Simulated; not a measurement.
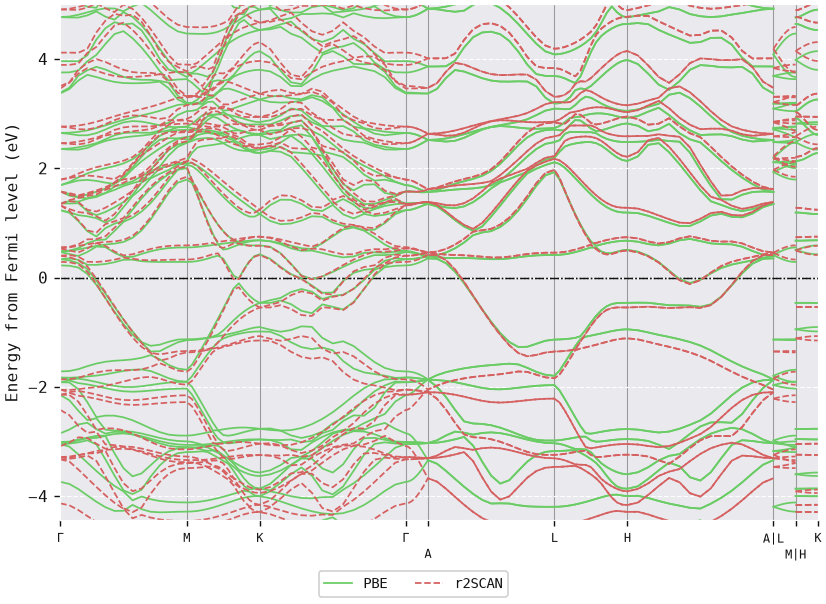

Band structures of Ti3C2, space group P6_3/mmc, 10 atoms in the cell, by two methods on the same cell. Each is counted from its own Fermi level.

Q: How do the methods compare?

A: Both give a metal. The 10 bands that come within 1 eV of the Fermi level differ by 0.08 eV on average and by 0.23 eV at most (between Γ and A).

Settings. PBE: DFT PBE, scalar-relativistic, plane waves, PAW, no spin polarisation, 12×12×4 k mesh, 420 eV cutoff, Gaussian smearing of 0.1 eV. r2SCAN: DFT r2SCAN, scalar-relativistic, plane waves, PAW, no spin polarisation, 12×12×4 k mesh, 500 eV cutoff, Gaussian smearing of 0.1 eV.

Wall times with 10 atoms in the input: PBE single point, 96 s; r2SCAN single point, 1.9 min. They ran on one thread of AMD EPYC 9R45 (Zen 5). This isn't a like-for-like benchmark. The hosts were shared, and the program was a development build.
